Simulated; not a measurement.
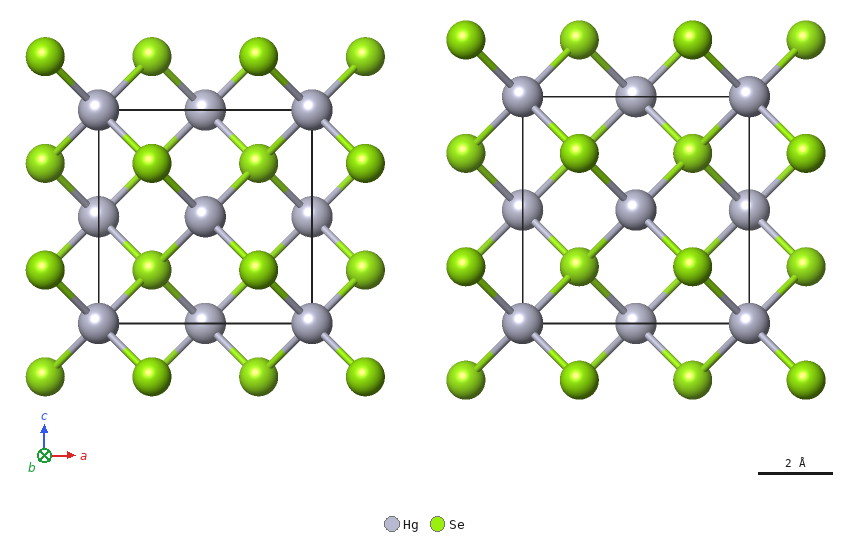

Two geometries of solid HgSe (a generated structure, set up in F-43m) (coarse preliminary run), drawn at one scale. One is the start of a relaxation, the other its converged end. A ball-and-stick model of the conventional cell (4 times the calculation's cell), seen along the b axis. Lengths and directions refer to the drawn axes.

Method: DFT r2SCAN, scalar-relativistic, plane waves, PAW. Set-up: plane-wave cutoff 500 eV; k-point mesh 6 × 6 × 6; occupations gaussian; smearing width 0.1 eV; no spin polarisation; cell and atoms relaxed; force threshold 0.05 eV/Å; at most 60 steps.

Question: Which one is relaxed?

Answer: The right one is the relaxed one. Case: Zn → Hg on all its sites, cell and atoms relaxed. Over 3 accepted moves (4 points after the start) the energy falls by 185 meV per atom. All forces vanish by symmetry, so only the cell relaxes. Pressure: 14.34 GPa at the start and 0.02 GPa at the end. The SCF was repeated once at an unchanged geometry on a basis and grid sized afresh for the cell, which shifted the energy by 1.6 meV per atom at most. No atom moves by more than 0.005 Å relative to the cell. The drawn cell changes as follows: a = b = c 5.820 → 6.184 Å (+6.3 %); the volume changes by +20.0 %. Near-neighbour distances that change, for instance: Hg–Se 2.520 → 2.678 Å. The space group stays F-43m (No. 216).

Timing: the r2SCAN cell relaxation behind this (2 atoms in its input) took 49 s on one thread of AMD EPYC 7571, with a peak memory of 0.54 GiB. The command was `dft run input.yaml --threads 1 --pin off --max-ram 2560MiB --backend cpu --events-out ev --progress --plain --runs-dir out`. The host was shared, so the time is rough. The program was a development build.
